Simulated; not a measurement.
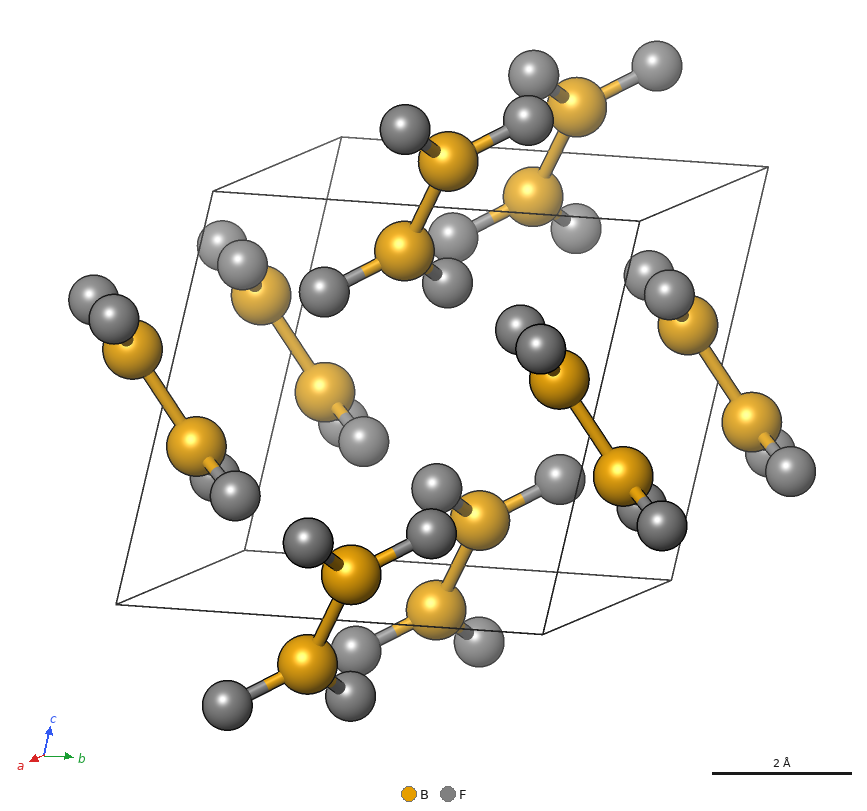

Structure drawing (ball-and-stick), viewed slightly off an axis. The conventional unit cell is drawn as a box. Finite groups of bonded atoms are drawn whole. Cell: a = 4.90 Å, b = 6.64 Å, c = 6.58 Å, α = 90.00°, β = 124.19°, γ = 90.00°.

Where the cell comes from: a structure as deposited in the Crystallography Open Database, scaled to 105.0 % of the listed volume. No relaxation was applied. An electronic-structure calculation with the program was run on it.

**Give a description of the structure.**

Chemical formula BF₂. Space group: P2_1/c (No. 14). Lattice: primitive monoclinic. With Z = 4, the cell contains 4 B, 8 F. B is linked to two F and one B in a distorted trigonal planar arrangement (about 1.3 Å to F, 1.7 Å to B). F is linked to one B at about 1.3 Å. The bonds build separate B2F4 groups.

Calculation details: DFT, PAW plane waves, PBE; a 420 eV plane-wave basis, k-points about 0.24 Å⁻¹ apart, Fermi-Dirac smearing of 0.1 eV, no spin polarisation.

**Classify it as metallic or gapped, with the value.**

An insulator at this level, with a gap of 4.94 eV on the k-mesh.

**What net charge does each kind of atom have (Bader)?**

B +1.63 e; F -0.82 e.

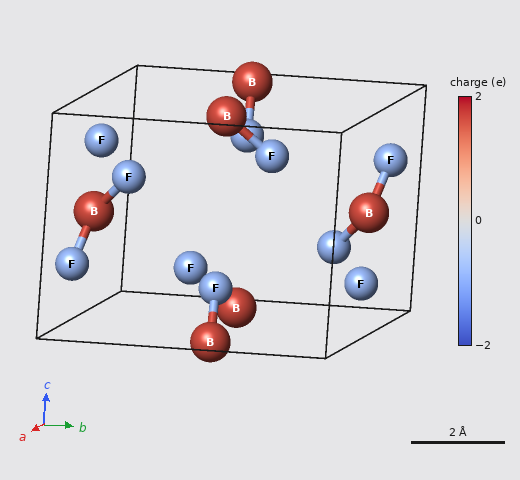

The atoms coloured by those charges. The run's cell of 12 atoms is drawn, so axes and origin can differ from the first picture.

**Is the structure relaxed at this level of theory?**

No. The largest force is 1.37 eV/Å, on B. The pressure is -0.3 GPa. The stress isn't hydrostatic: its largest component is 2.1 GPa in size.

Cost: the run behind this (12 atoms in its input) took 2.9 min (wall time) on one thread (processor not recorded). The program was a development build.
